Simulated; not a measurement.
```
La Au
1.0
     3.99267    0.00000    0.00000
     0.00000   11.56062    0.00000
     0.00000    0.00000    4.79286
La Au
4 4
Direct
  0.00000 0.13502 0.75000
  0.50000 0.63502 0.75000
  0.50000 0.36498 0.25000
  0.00000 0.86498 0.25000
  0.00000 0.41300 0.75000
  0.50000 0.91300 0.75000
  0.50000 0.08700 0.25000
  0.00000 0.58700 0.25000
```

Space group Cmcm. Spin-orbit coupling, left out here, splits and shifts the levels of such heavy elements, by tenths of an eV up to several eV. The cell comes from a database of computed structures, not from a measurement.

Method: DFT PBE, scalar-relativistic, plane waves, PAW.

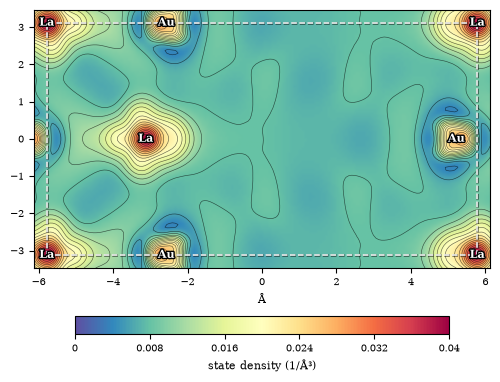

LaAu. Density of the Kohn–Sham states from −0.25 to +0.25 eV about the Fermi level (the states at the Fermi level), scaled to one electron a cell: a map on the (101) plane of the conventional cell.

The plotted fields are those of the smooth pseudo-waves, so they aren't physical inside the PAW spheres.

Q: Describe these states.

A: Löwdin projections on the PAW files' atomic orbitals give La 5d (75 %), La 4f (10 %) and La 6s (10 %) (semilocal functionals place f levels too near the Fermi level). In space (atomic cells sized by Bader volumes) the density divides as La about 50 % and Au about 50 %. The two measures disagree here: the projection uses a minimal set of atomic orbitals, while the spatial cells share out diffuse density by volume.

Cost: of two timed runs behind this (inputs of 4 atoms), the shorter needed 89 s of wall time and the longer 2 min, on one thread of Arm Neoverse N1. Launch command: `dft run input.yaml --threads 1 --pin off --max-ram 2560MiB --backend cpu --events-out ev --progress --plain --runs-dir out`. The hosts were shared, so the times are rough. The program was a development build.
